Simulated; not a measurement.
System: Al, space group Im-3m (No. 229).

Starting cell:
```xyz
1
Lattice="-1.5912 1.5912 1.5912 1.5912 -1.5912 1.5912 1.5912 1.5912 -1.5912" Properties=species:S:1:pos:R:3 pbc="T T T"
Al    0.0000    0.0000    0.0000
```

One of the inputs:
```
crystal:
  lattice:
    - [-1.59121869, 1.59121869, 1.59121869]
    - [1.59121869, -1.59121869, 1.59121869]
    - [1.59121869, 1.59121869, -1.59121869]
  atoms:
    - { symbol: Al, position: [0.0, 0.0, 0.0] }
kpoints:
  mp_grid: { grid: [18, 18, 18] }
  band_path:
    path:
      - [0.0, 0.0, 0.0]
      - [0.5, -0.5, 0.5]
      - [0.0, 0.0, 0.5]
      - [0.0, 0.0, 0.0]
      - [0.25, 0.25, 0.25]
      - [0.5, -0.5, 0.5]
      - [0.25, 0.25, 0.25]
      - [0.0, 0.0, 0.5]
    npoints: 8
scf:
  occupations: { method: fermi_dirac, width: 0.08 }
hamiltonian:
  xc: r2scan
  pseudopotentials: { kind: paw }
output:
  forces: true
  stress: true
  eigenvalues: true
  efg: { contact_densities: true }
  populations: true
  bader: true
  dos: { projected: true, de: 0.2, e_range: [-14, 8] }
  write_density: true
  write_potential: true
  elf: true
  volumetric_format: npy
```

Launched with:
```bash
dft run input.yaml --threads 1 --pin off --max-ram 2048MiB --backend cpu --events-out ev --progress --plain --runs-dir out
```

Method: periodic Kohn-Sham DFT of a crystal at fixed atoms, scaled to the stated factor times the given cell; pressure positive in compression. Level: r2SCAN.

method frozen-core PAW; relativity scalar; k mesh 18×18×18; occupations Fermi–Dirac; smearing width 0.08 eV; wave cutoff 500 eV; PAW set soft_2.

V(given) is 16.12 Å³/atom.

Predict the pressure against V/V(given). The V/V(given) takes the values 0.941, 0.970, 1.000, 1.030, 1.060.

The pressure falls from 6.4 GPa at V/V(given) 0.941 to −3.8 GPa at 1.060, and changes sign near 1.006. The volume at zero pressure from a fit of the pressures is 16.2 Å³/atom. The bulk modulus from that fit is 82.7 GPa.

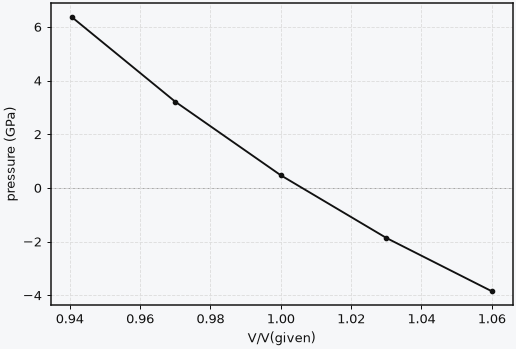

Caveats: PAW files made with PBE.

Cost: 5 timed runs behind this took 4.4 to 16 s of wall time each (median 5 s), on one thread (processor not recorded). The program was a development build.
